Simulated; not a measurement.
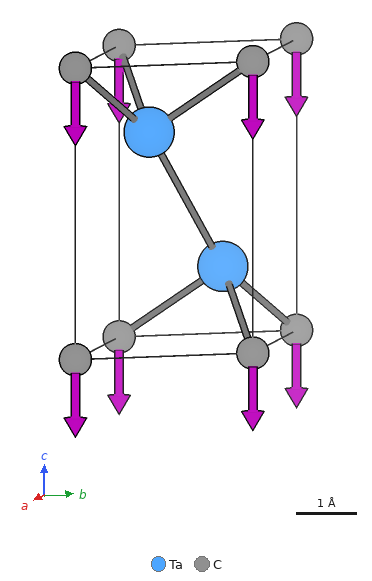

One vibrational mode of crystalline Ta2C at the zone centre. The purple arrows are the displacements of the atoms (eigenvector over the root of the mass), of arbitrary overall length and sign. The picture is a ball-and-stick view of the cell of the calculation, seen slightly off an axis.

The calculation used DFT PBEsol, scalar-relativistic, plane waves, PAW. Settings: plane-wave cutoff 420 eV; k-point mesh 18 × 18 × 8; occupations fermi dirac; smearing width 0.15 eV; no spin polarisation.

The frequencies depend somewhat on the k-mesh and the smearing.

### What mode is this, and where does it lie in the spectrum?

This is the A₂u mode at 647 cm⁻¹, optical level 3 of 4, counted from below, infrared-active by symmetry. The Ta atoms hardly move; the C sublattice moves as a whole against them, along c; the kinetic energy is shared as C 97 %, Ta 3 %. In this calculation the crystal has no gap, so free carriers would screen its infrared response.

Timing: the PBEsol phonon run behind this took 15 min of wall time on 2 threads of Arm Neoverse V2, with a peak memory of 2.7 GiB. The command was `dft run input.yaml --threads 2 --pin off --max-ram 6144MiB --backend cpu --events-out ev --progress --plain --runs-dir out`. The host was shared, and the program was a development build.
